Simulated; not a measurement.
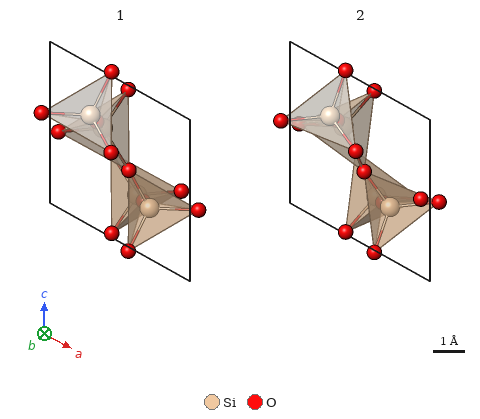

Two geometries of crystalline SiO2 (set up in P2_1), drawn at one scale. One is the start of a relaxation, the other its converged end. Style: polyhedral. Shown: the cell of the calculation, along the b axis.

Theory: DFT PBE, scalar-relativistic, plane waves, PAW. Set-up: plane-wave cutoff 420 eV; k-point mesh 6 × 4 × 6; occupations gaussian; smearing width 0.02 eV; no spin polarisation; atoms relaxed in a fixed cell; force threshold 0.01 eV/Å; at most 40 steps.

### Which geometry has the lower energy?

Structure 2 is the relaxed one. Case: the database's cell, atoms relaxed. The largest moves, 0.26 Å, are those of O atoms. Largest moves by element: O 0.26 Å, Si 0.06 Å. The cell doesn't change. Among the contacts that change: O–Si 1.618 → 1.625 Å. Bond angles that change, for instance: Si–O–Si 170.2° → 158.9°. The space group stays P2_1 (No. 4). After 8 accepted moves (10 points after the start) the energy has fallen by 19.5 meV per cell of the calculation. The largest force component goes from 0.038 to 0.00048 eV/Å. The line search rejected the trial steps at points 7, 9 of the run, counted from 0. The forces were under the threshold at step 6 (counted from 0), but the run went on from there. The run took 2.9 min on 2 threads of Intel(R) Xeon(R) CPU @ 2.60GHz (Ice Lake) (shared host), peak memory 0.71 GiB.
